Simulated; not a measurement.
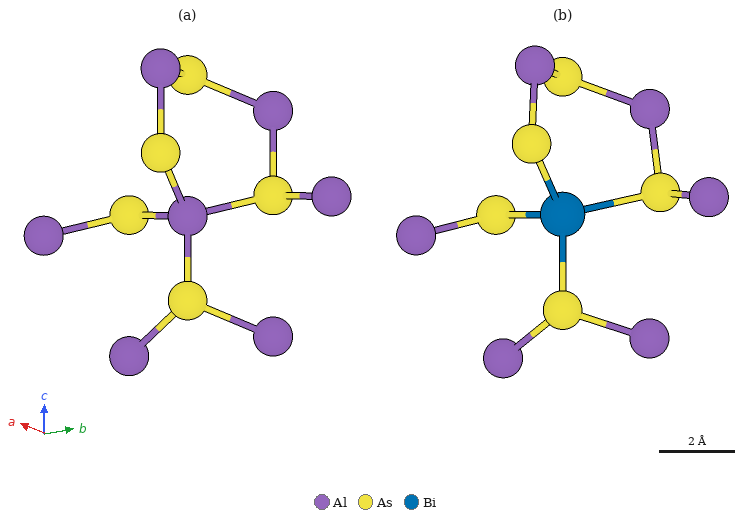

Left: perfect AlAs. Right: the same region with one point defect, after relaxing the atoms in a supercell of 48 sites. A ball-and-stick model of the atoms within 4.6 Å of one point, in a slice 4.2 Å thick across the line of sight, seen from a free direction.

The calculation used an electronic-structure code, DFT PBE, scalar-relativistic, plane waves, PAW. Settings: plane-wave cutoff 420 eV; k-point mesh 2 × 2 × 2; occupations gaussian; smearing width 0.01 eV; mesh shifted by (0.5, 0.5, 0.5); no spin polarisation. The cell is small and the k-mesh coarse, so the numbers are rough. The axes drawn are those of the host's conventional cell.

Which defect is it?

An aluminium atom is replaced by bismuth.

The charge state of the cell is 0.

What does the relaxation do around it?

In the host the Al atom has 4 As at 2.48 to 2.49 Å; the Bi atom ends with 4 As at 2.82 Å. Of the host's atoms, an arsenic atom moves furthest from its site, by 0.36 Å. The Bi atom itself moves about 0.05 Å from where it was put, the exact value depending on how a shift of the host is counted. Relaxing the atoms from the host's sites lowers the energy by 2.33 eV. At a tolerance of 0.02 Å the relaxed supercell has space group R3.

Wall time of the runs with 48 atoms in the input, where recorded: PBE single point, 35 s; PBE relaxation, 3.4 min. They ran on 4 threads of Arm Neoverse V1. Launch command: `dft run input.yaml --threads 4 --pin off --max-ram 6144MiB --backend cpu --events-out ev --progress --plain --runs-dir out`. Each time covers all that its run computed. The machines were shared with other jobs. The program was a development build.
